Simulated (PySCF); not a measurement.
Run report: Ta, band-structure run

The run: band-structure run of Ta (Im-3m, 1 atom in the cell). Method and program: Kohn-Sham DFT of a periodic cell in Gaussian orbitals, PBEsol, DZVP-MOLOPT-SR/GTH-PBE, no spin polarisation (PySCF 2.14.0).

The structure derives from an entry of the Crystallography Open Database. It belongs to a series of runs on one base structure; here: functional = PBEsol.

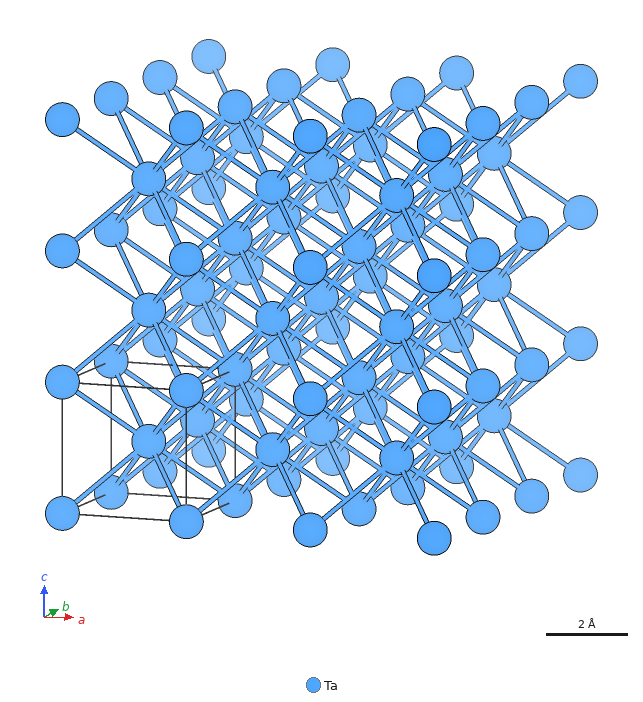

**Figure 1.** The structure as given in the input (ball-and-stick view of the cell 2 times as large as that of the calculation, set on its symmetry axes, repeated 3 × 3 × 3, seen slightly off an axis). An atom can appear more than once, as a periodic image. Near neighbours in the periodic cell (some may lie outside the picture): Ta has 8 Ta at 2.86 Å.

Results in brief:

| quantity | value |
| --- | --- |
| outcome | converged |
| space group (tolerance 0.01 Å) | Im-3m (229) |
| electrons treated | 13 |
| free energy | −1582.7560 eV |
| total energy | −1582.7432 eV |
| Fermi energy | 18.398 eV |
| gap on the k-point mesh | none (metallic) |
| hardware | 4 threads of Intel Xeon @ 2.50GHz (Skylake/Cascade Lake), 189 GiB of memory available, shared host |
| wall time | 1.7 min (CPU time 5.3 min) |
| peak memory | 1.6 GiB |

Notes:

Points of doubt noted for this run: coarse mesh. Spin–orbit coupling is left out, which matters for Ta. The k-point mesh is coarse for a cell of this size, so the results may not be converged.

The input:
```python
import json
import numpy as np
from pyscf.pbc import gto, scf, dft, df
from pyscf.pbc.tools import pyscf_ase
from ase.io import read

atoms = read('POSCAR')
cell = pyscf_ase.cell_from_ase(atoms)
cell.basis = 'DZVP-MOLOPT-SR-GTH-q13'
cell.pseudo = 'GTH-PBE-q13'
cell.ke_cutoff = 88  # hartree
cell.exp_to_discard = 0.02
cell.precision = 1e-08
cell.max_memory = 5880  # MB
cell.verbose = 4
cell.build()

res = {}
kpts = cell.make_kpts([4, 4, 4])
mf = dft.KRKS(cell, kpts, xc='pbesol')
mf = mf.multigrid_numint()
mf = mf.smearing(sigma=0.00183747, method='fermi')  # hartree
mf.conv_tol = 1e-07
mf.max_cycle = 60

atoms.calc = pyscf_ase.PySCF(method=mf)
print('ASE energy = %.8f eV' % atoms.get_potential_energy())
mf = atoms.calc.method_scan
res.update(converged=bool(mf.converged), e_tot=mf.e_tot, nelec=cell.nelectron, nao=cell.nao, mesh=list(map(int, cell.mesh)), a=cell.lattice_vectors().tolist(), coords=cell.atom_coords().tolist(),
           mo_energy=[np.real(x).tolist() for x in mf.mo_energy], mo_occ=[np.real(x).tolist() for x in mf.mo_occ])
res.update(e_free=mf.e_free, e_zero=mf.e_zero)
res.update(kpts=cell.get_scaled_kpts(kpts).tolist())
res['parts'] = {k: float(np.real(v)) for k, v in mf.scf_summary.items() if np.isscalar(v)}
json.dump(res, open('results.json', 'w'))
if not mf.converged:
    raise SystemExit('SCF not converged')

print('levels (eV)')
for i, kp in enumerate(res['kpts'][:40]):
    print('k %7.4f %7.4f %7.4f  ' % tuple(kp), ' '.join('%.3f' % (x * 27.211386) for x in res['mo_energy'][i][:12]))

# Mulliken populations
dm, s = np.asarray(mf.make_rdm1()), np.asarray(mf.get_ovlp())
sites = cell.aoslice_by_atom()[:, 2:]
tot = np.einsum('kij,kji->i', dm, s).real / len(kpts)
res['mulliken'] = [cell.atom_charge(i) - tot[a0:a1].sum() for i, (a0, a1) in enumerate(sites)]
print('Mulliken charges', np.round(res['mulliken'], 5))

path = pyscf_ase.bandpath(cell, npoints=40)
scaled = path.kpts
e_kn = mf.get_bands(cell.get_abs_kpts(scaled))[0]
res.update(band_k=np.asarray(scaled).tolist(), bands=np.asarray(e_kn).real.tolist())
for kp, e in zip(scaled, np.asarray(e_kn).real):
    print('k %7.4f %7.4f %7.4f  ' % tuple(kp), ' '.join('%8.3f' % (x * 27.211386) for x in e[:13]))
res['done'] = True
json.dump(res, open('results.json', 'w'))
```

File POSCAR:
```
Ta
1.0
   -1.6512800000      1.6512800000      1.6512800000
    1.6512800000     -1.6512800000      1.6512800000
    1.6512800000      1.6512800000     -1.6512800000
Ta
1
Direct
    0.0000000000      0.0000000000      0.0000000000
```

Command:
```bash
OMP_NUM_THREADS=4 python -u run.py > log
```

Output:
```
UserWarning: Electron number 13 and spin 0 are not consistent in cell

  warnings.warn('Electron number %d and spin %d are not consistent '
Discarded 0 diffused primitive functions, 0 contracted functions

PySCF version 2.14.0

[INPUT] verbose = 4
[INPUT] num. atoms = 1
[INPUT] num. electrons = 13
[INPUT] charge = 0
[INPUT] spin (= nelec alpha-beta = 2S) = 0
[INPUT] symmetry False subgroup None
[INPUT] Mole.unit = angstrom
[INPUT] Symbol           X                Y                Z      unit          X                Y                Z       unit  Magmom
[INPUT]  1 Ta     0.000000000000   0.000000000000   0.000000000000 AA    0.000000000000   0.000000000000   0.000000000000 Bohr   0.0

nuclear repulsion = -49.2739117127199
number of shells = 4
number of NR pGTOs = 96
number of NR cGTOs = 26
basis = DZVP-MOLOPT-SR-GTH-q13
ecp = {}
lattice vectors  a1 [-3.120466955, 3.120466955, 3.120466955]
                 a2 [3.120466955, -3.120466955, 3.120466955]
                 a3 [3.120466955, 3.120466955, -3.120466955]
dimension = 3
low_dim_ft_type = None
Cell volume = 121.54
exp_to_discard = 0.02
rcut = 31.84744199325403 (nimgs = [8 8 8])
precision = 1e-08
pseudo = GTH-PBE-q13
ke_cutoff = 88
    = [25 25 25] mesh (15625 PWs)
Create scanner for <class 'pyscf.pbc.scf.smearing.SmearingKRKS'>
Set new lattice vectors
[[-1.65128  1.65128  1.65128]
 [ 1.65128 -1.65128  1.65128]
 [ 1.65128  1.65128 -1.65128]]
New geometry
   1 Ta     0.000000000000   0.000000000000   0.000000000000 AA    0.000000000000   0.000000000000   0.000000000000 Bohr
Discarded 0 diffused primitive functions, 0 contracted functions

******** <class 'pyscf.scf.hf.SmearingKRKS_Scanner'> ********
method = SmearingKRKS_Scanner
initial guess = minao
damping factor = 0
level_shift factor = 0
DIIS = <class 'pyscf.scf.diis.CDIIS'>
diis_start_cycle = 1
diis_space = 8
diis_damp = 0
SCF conv_tol = 1e-07
SCF conv_tol_grad = None
SCF max_cycles = 60
direct_scf = True
direct_scf_tol = 1e-13

******** PBC SCF flags ********
N kpts = 64
Exchange divergence treatment (exxdiv) = ewald
    madelung (= occupied orbital energy shift) = 0.14578080388378614
    Total energy shift due to Ewald probe charge = -1/2 * Nelec*madelung = -0.947575225245
Smearing method = fermi
DF object = <pyscf.pbc.df.fft.FFTDF object>
XC functionals = pbesol
small_rho_cutoff = 0
Uniform grid, mesh = [25 25 25]
Set gradient conv threshold to 0.000316228
nelec by numeric integration = 13.000007285960914
init E= -58.7226229543801
    sigma = 0.00183747  Optimized mu = 0.70130087682  entropy = 0.264973045312
nelec by numeric integration = 12.999999999999952
    Total E(T) = -58.1402057486129  Free energy = -58.1406926286344  E0 = -58.1404491886236
cycle= 1 E= -58.1402057486129  delta_E= 0.582  |g|= 1.94  |ddm|= 35.8
    sigma = 0.00183747  Optimized mu = 0.661350509512  entropy = 0.256083235409
nelec by numeric integration = 12.999999999999975
    Total E(T) = -58.1570662989991  Free energy = -58.1575368442616  E0 = -58.1573015716304
cycle= 2 E= -58.1570662989991  delta_E= -0.0169  |g|= 1.05  |ddm|= 26.8
    sigma = 0.00183747  Optimized mu = 0.676350049114  entropy = 0.255578366601
nelec by numeric integration = 12.999999999999968
    Total E(T) = -58.1647391786149  Free energy = -58.1652087961962  E0 = -58.1649739874056
cycle= 3 E= -58.1647391786149  delta_E= -0.00767  |g|= 0.00919  |ddm|= 8.17
    sigma = 0.00183747  Optimized mu = 0.676095653146  entropy = 0.255575751028
nelec by numeric integration = 12.99999999999997
    Total E(T) = -58.1647397562236  Free energy = -58.1652093689989  E0 = -58.1649745626112
cycle= 4 E= -58.1647397562236  delta_E= -5.78e-07  |g|= 7.86e-05  |ddm|= 0.0723
    sigma = 0.00183747  Optimized mu = 0.676096979504  entropy = 0.255575778107
nelec by numeric integration = 12.99999999999997
    Total E(T) = -58.1647397562206  Free energy = -58.1652093690456  E0 = -58.1649745626331
cycle= 5 E= -58.1647397562206  delta_E= 3e-12  |g|= 1.32e-06  |ddm|= 0.00084
    sigma = 0.00183747  Optimized mu = 0.676096950517  entropy = 0.255575776651
nelec by numeric integration = 12.99999999999997
    Total E(T) = -58.1647397562233  Free energy = -58.1652093690456  E0 = -58.1649745626344
Extra cycle  E= -58.1647397562233  delta_E= -2.65e-12  |g|= 7.78e-07  |ddm|= 2.35e-05
converged SCF energy = -58.1647397562233
ASE energy = -1582.74318626 eV
levels (eV)
k  0.0000  0.0000  0.0000   -48.339 -14.553 -14.553 -14.553 10.545 19.245 19.245 19.245 22.606 22.606 35.496 35.496
k -0.0000  0.0000  0.2500   -48.280 -15.175 -14.749 -14.556 12.853 17.935 18.381 21.834 21.973 22.764 35.649 35.782
k -0.0000  0.0000  0.5000   -48.220 -15.748 -14.939 -14.560 14.080 16.945 20.120 22.446 23.494 26.398 30.291 32.750
k -0.0000  0.0000  0.7500   -48.280 -15.175 -14.749 -14.556 12.853 17.935 18.381 21.834 21.973 22.764 35.649 35.782
k -0.0000  0.2500  0.0000   -48.280 -15.175 -14.749 -14.556 12.853 17.935 18.381 21.834 21.973 22.764 35.649 35.782
k -0.0000  0.2500  0.2500   -48.220 -15.534 -15.060 -14.680 15.360 17.038 17.918 22.140 23.381 26.880 30.258 33.871
k -0.0000  0.2500  0.5000   -48.220 -15.534 -15.060 -14.680 15.360 17.038 17.918 22.140 23.381 26.880 30.258 33.871
k -0.0000  0.2500  0.7500   -48.280 -15.175 -14.749 -14.556 12.853 17.935 18.381 21.834 21.973 22.764 35.649 35.782
k -0.0000  0.5000  0.0000   -48.220 -15.748 -14.939 -14.560 14.080 16.945 20.120 22.446 23.494 26.398 30.291 32.750
k -0.0000  0.5000  0.2500   -48.220 -15.534 -15.060 -14.680 15.360 17.038 17.918 22.140 23.381 26.880 30.258 33.871
k -0.0000  0.5000  0.5000   -48.220 -15.748 -14.939 -14.560 14.080 16.945 20.120 22.446 23.494 26.398 30.291 32.750
k -0.0000  0.5000  0.7500   -48.220 -15.534 -15.060 -14.680 15.360 17.038 17.918 22.140 23.381 26.880 30.258 33.871
k -0.0000  0.7500  0.0000   -48.280 -15.175 -14.749 -14.556 12.853 17.935 18.381 21.834 21.973 22.764 35.649 35.782
k -0.0000  0.7500  0.2500   -48.280 -15.175 -14.749 -14.556 12.853 17.935 18.381 21.834 21.973 22.764 35.649 35.782
k -0.0000  0.7500  0.5000   -48.220 -15.534 -15.060 -14.680 15.360 17.038 17.918 22.140 23.381 26.880 30.258 33.871
k -0.0000  0.7500  0.7500   -48.220 -15.534 -15.060 -14.680 15.360 17.038 17.918 22.140 23.381 26.880 30.258 33.871
k  0.2500 -0.0000  0.0000   -48.280 -15.175 -14.749 -14.556 12.853 17.935 18.381 21.834 21.973 22.764 35.649 35.782
k  0.2500 -0.0000  0.2500   -48.220 -15.534 -15.060 -14.680 15.360 17.038 17.918 22.140 23.381 26.880 30.258 33.871
k  0.2500 -0.0000  0.5000   -48.220 -15.534 -15.060 -14.680 15.360 17.038 17.918 22.140 23.381 26.880 30.258 33.871
k  0.2500  0.0000  0.7500   -48.280 -15.175 -14.749 -14.556 12.853 17.935 18.381 21.834 21.973 22.764 35.649 35.782
k  0.2500  0.2500  0.0000   -48.220 -15.534 -15.060 -14.680 15.360 17.038 17.918 22.140 23.381 26.880 30.258 33.871
k  0.2500  0.2500  0.2500   -48.212 -15.157 -15.157 -15.157 17.251 17.251 17.251 23.644 23.644 25.434 31.613 31.613
k  0.2500  0.2500  0.5000   -48.220 -15.534 -15.060 -14.680 15.360 17.038 17.918 22.140 23.381 26.880 30.258 33.871
k  0.2500  0.2500  0.7500   -48.228 -15.197 -14.962 -14.962 14.787 17.506 19.741 19.741 21.680 23.593 38.731 38.731
k  0.2500  0.5000  0.0000   -48.220 -15.534 -15.060 -14.680 15.360 17.038 17.918 22.140 23.381 26.880 30.258 33.871
k  0.2500  0.5000  0.2500   -48.220 -15.534 -15.060 -14.680 15.360 17.038 17.918 22.140 23.381 26.880 30.258 33.871
k  0.2500  0.5000  0.5000   -48.177 -15.570 -15.167 -14.985 15.518 16.570 19.599 20.173 25.896 26.719 29.534 33.081
k  0.2500  0.5000  0.7500   -48.177 -15.570 -15.167 -14.985 15.518 16.570 19.599 20.173 25.896 26.719 29.534 33.081
k  0.2500  0.7500  0.0000   -48.280 -15.175 -14.749 -14.556 12.853 17.935 18.381 21.834 21.973 22.764 35.649 35.782
k  0.2500  0.7500  0.2500   -48.228 -15.197 -14.962 -14.962 14.787 17.506 19.741 19.741 21.680 23.593 38.731 38.731
k  0.2500  0.7500  0.5000   -48.177 -15.570 -15.167 -14.985 15.518 16.570 19.599 20.173 25.896 26.719 29.534 33.081
k  0.2500  0.7500  0.7500   -48.228 -15.197 -14.962 -14.962 14.787 17.506 19.741 19.741 21.680 23.593 38.731 38.731
k  0.5000 -0.0000  0.0000   -48.220 -15.748 -14.939 -14.560 14.080 16.945 20.120 22.446 23.494 26.398 30.291 32.750
k  0.5000 -0.0000  0.2500   -48.220 -15.534 -15.060 -14.680 15.360 17.038 17.918 22.140 23.381 26.880 30.258 33.871
k  0.5000 -0.0000  0.5000   -48.220 -15.748 -14.939 -14.560 14.080 16.945 20.120 22.446 23.494 26.398 30.291 32.750
k  0.5000 -0.0000  0.7500   -48.220 -15.534 -15.060 -14.680 15.360 17.038 17.918 22.140 23.381 26.880 30.258 33.871
k  0.5000  0.2500  0.0000   -48.220 -15.534 -15.060 -14.680 15.360 17.038 17.918 22.140 23.381 26.880 30.258 33.871
k  0.5000  0.2500  0.2500   -48.220 -15.534 -15.060 -14.680 15.360 17.038 17.918 22.140 23.381 26.880 30.258 33.871
k  0.5000  0.2500  0.5000   -48.177 -15.570 -15.167 -14.985 15.518 16.570 19.599 20.173 25.896 26.719 29.534 33.081
k  0.5000  0.2500  0.7500   -48.177 -15.570 -15.167 -14.985 15.518 16.570 19.599 20.173 25.896 26.719 29.534 33.081
Mulliken charges [-0.]
nelec by numeric integration = 12.99999999999997
k  0.0000  0.0000  0.0000    -48.339  -14.553  -14.553  -14.553   10.545   19.245   19.245   19.245   22.606   22.606   35.496   35.496   35.496
k  0.0625 -0.0625  0.0625    -48.330  -14.620  -14.583  -14.583   10.895   19.192   19.192   19.407   22.005   22.801   35.933   36.204   36.204
k  0.1250 -0.1250  0.1250    -48.305  -14.794  -14.671  -14.671   11.881   19.131   19.131   19.884   20.598   23.291   36.872   38.108   38.108
k  0.1875 -0.1875  0.1875    -48.269  -15.009  -14.803  -14.803   13.303   18.989   19.261   19.261   20.656   23.715   37.920   38.785   40.024
k  0.2500 -0.2500  0.2500    -48.228  -15.197  -14.962  -14.962   14.787   17.506   19.741   19.741   21.680   23.593   38.731   38.731   38.922
k  0.3125 -0.3125  0.3125    -48.190  -15.320  -15.123  -15.123   15.682   16.287   20.659   20.659   22.874   23.460   35.649   35.649   40.043
k  0.3750 -0.3750  0.3750    -48.159  -15.375  -15.260  -15.260   15.390   15.509   22.050   22.050   24.087   24.640   32.497   32.497   40.944
k  0.4375 -0.4375  0.4375    -48.139  -15.387  -15.353  -15.353   14.843   14.923   23.899   23.899   25.057   26.751   29.669   29.669   37.884
k  0.5000 -0.5000  0.5000    -48.133  -15.386  -15.386  -15.386   14.659   14.659   25.441   25.441   25.441   27.900   27.900   27.900   36.084
k  0.4000 -0.4000  0.5000    -48.141  -15.421  -15.345  -15.311   14.911   14.982   23.293   23.307   25.524   27.737   28.769   29.771   38.289
k  0.3000 -0.3000  0.5000    -48.163  -15.514  -15.235  -15.112   15.434   15.911   20.697   20.786   25.750   27.188   29.299   32.045   39.343
k  0.2000 -0.2000  0.5000    -48.190  -15.626  -15.097  -14.857   15.303   17.333   18.670   20.192   26.045   26.103   29.761   34.051   36.581
k  0.1000 -0.1000  0.5000    -48.212  -15.715  -14.983  -14.644   14.471   17.385   19.019   21.480   24.554   26.298   30.137   33.886   35.715
k  0.0000  0.0000  0.5000    -48.220  -15.748  -14.939  -14.560   14.080   16.945   20.120   22.446   23.494   26.398   30.291   32.750   36.470
k  0.0000  0.0000  0.4000    -48.232  -15.642  -14.903  -14.559   14.045   17.117   19.167   22.512   23.290   25.136   31.492   33.374   38.225
k  0.0000  0.0000  0.3000    -48.262  -15.357  -14.809  -14.557   13.466   17.603   18.321   22.182   22.880   22.913   34.258   34.888   42.037
k  0.0000  0.0000  0.2000    -48.298  -14.988  -14.689  -14.555   12.157   18.295   18.645   20.933   21.862   22.666   36.109   36.844   38.858
k  0.0000  0.0000  0.1000    -48.328  -14.676  -14.591  -14.553   10.988   18.958   19.135   19.677   22.183   22.601   35.876   36.389   36.399
k  0.0000  0.0000  0.0000    -48.339  -14.553  -14.553  -14.553   10.545   19.245   19.245   19.245   22.606   22.606   35.496   35.496   35.496
k  0.0312  0.0312  0.0312    -48.332  -14.633  -14.561  -14.561   10.807   19.105   19.105   19.545   22.469   22.469   35.728   36.044   36.044
k  0.0625  0.0625  0.0625    -48.314  -14.843  -14.586  -14.586   11.545   18.672   18.672   20.444   22.300   22.300   36.431   36.989   36.989
k  0.0938  0.0938  0.0938    -48.288  -15.109  -14.633  -14.633   12.630   18.052   18.052   21.925   22.369   22.369   36.919   36.919   37.615
k  0.1250  0.1250  0.1250    -48.261  -15.345  -14.703  -14.703   13.918   17.469   17.469   22.650   22.650   23.911   35.795   35.795   36.029
k  0.1562  0.1562  0.1562    -48.238  -15.483  -14.797  -14.797   15.275   17.084   17.084   23.014   23.014   26.223   32.329   34.466   34.466
k  0.1875  0.1875  0.1875    -48.222  -15.490  -14.910  -14.910   16.535   16.946   16.946   23.345   23.345   28.333   29.772   33.316   33.316
k  0.2188  0.2188  0.2188    -48.214  -15.368  -15.035  -15.035   17.030   17.030   17.328   23.566   23.566   26.275   30.285   32.389   32.389
k  0.2500  0.2500  0.2500    -48.212  -15.157  -15.157  -15.157   17.251   17.251   17.251   23.644   23.644   25.434   31.613   31.613   31.613
k  0.2812  0.1562  0.2812    -48.213  -15.264  -15.264  -14.927   16.579   17.481   17.481   23.555   23.555   25.929   30.995   30.995   33.472
k  0.3125  0.0625  0.3125    -48.210  -15.346  -15.346  -14.755   16.059   17.561   17.561   23.297   23.297   26.846   30.678   30.678   37.122
k  0.3438 -0.0312  0.3438    -48.202  -15.398  -15.398  -14.703   16.123   17.338   17.338   23.028   23.028   27.507   30.674   30.674   40.269
k  0.3750 -0.1250  0.3750    -48.188  -15.420  -15.420  -14.785   16.770   16.770   16.944   23.017   23.017   28.024   30.656   30.656   40.992
k  0.4062 -0.2188  0.4062    -48.169  -15.419  -15.419  -14.964   16.018   16.018   18.527   23.379   23.379   28.519   30.237   30.237   40.941
k  0.4375 -0.3125  0.4375    -48.151  -15.406  -15.406  -15.169   15.314   15.314   20.776   24.064   24.064   28.900   29.401   29.401   40.540
k  0.4688 -0.4062  0.4688    -48.138  -15.392  -15.392  -15.327   14.830   14.830   23.498   24.922   24.922   28.439   28.439   28.756   37.431
k  0.5000 -0.5000  0.5000    -48.133  -15.386  -15.386  -15.386   14.659   14.659   25.441   25.441   25.441   27.900   27.900   27.900   36.084
k  0.2500  0.2500  0.2500    -48.212  -15.157  -15.157  -15.157   17.251   17.251   17.251   23.644   23.644   25.434   31.613   31.613   31.613
k  0.1875  0.1875  0.3125    -48.214  -15.384  -15.125  -14.929   16.627   16.903   17.897   23.443   23.622   26.288   30.024   32.599   32.708
k  0.1250  0.1250  0.3750    -48.216  -15.576  -15.049  -14.735   15.422   16.823   18.770   22.988   23.568   28.188   28.370   32.944   35.406
k  0.0625  0.0625  0.4375    -48.219  -15.704  -14.971  -14.606   14.440   16.893   19.663   22.592   23.516   26.998   29.626   32.769   36.403
k  0.0000  0.0000  0.5000    -48.220  -15.748  -14.939  -14.560   14.080   16.945   20.120   22.446   23.494   26.398   30.291   32.750   36.470
```
